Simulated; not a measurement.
A periodic structure is given below.

```xyz
2
Lattice="3.1880 0.0000 0.0000 -1.5940 2.7609 0.0000 0.0000 0.0000 5.0460" Properties=species:S:1:pos:R:3 pbc="T T T"
Ge    0.0000    1.8406    1.2615
Ge    1.5940    0.9203    3.7845
```

**Before looking at a picture, describe the arrangement of atoms.**

The element is germanium. Space group P6_3/mmc (No. 194), lattice primitive hexagonal. The structure is of the kind named hexagonal close-packed (Mg type). The cell holds two atoms. Each Ge has twelve Ge in an anticuboctahedral arrangement at 3.12 to 3.19 Å. The bonds build a three-dimensional framework.

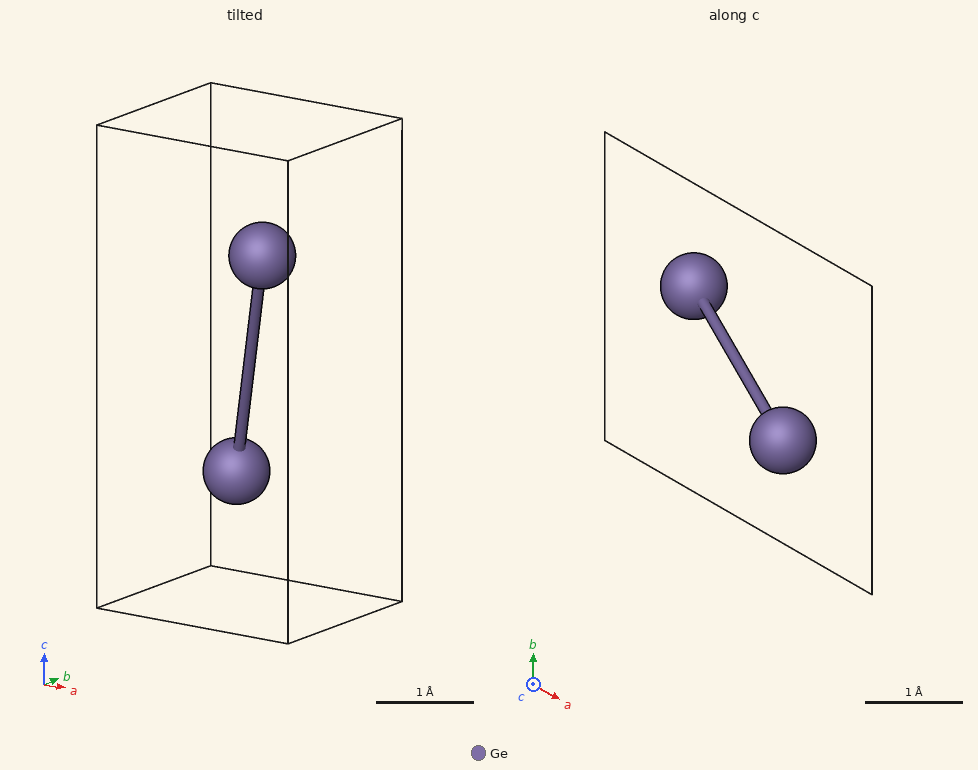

Shown here is a ball-and-stick view of the crystal, taken slightly off an axis and along the c axis. The lines enclose the conventional unit cell; boundary atoms appear with their images. Colours: germanium purple.

Source of the structure: a structure as deposited in the Crystallography Open Database, with elements exchanged, so it need not be a known form of the compound. The cell was then strained or its atoms displaced on purpose. A calculation with the program used it as input.

At this level of theory the cell isn't at rest (stretched, at -9 GPa), so its distances can differ from those at equilibrium, the more so the softer the solid.

Cost: the PBEsol single point behind this (2 atoms in its input) took 10 s (wall time) on one thread (processor not recorded). Command: `dft run input.yaml --threads 1 --pin off --max-ram 1331MiB --backend cpu --events-out ev --progress --plain --runs-dir out`. The program was a development build.
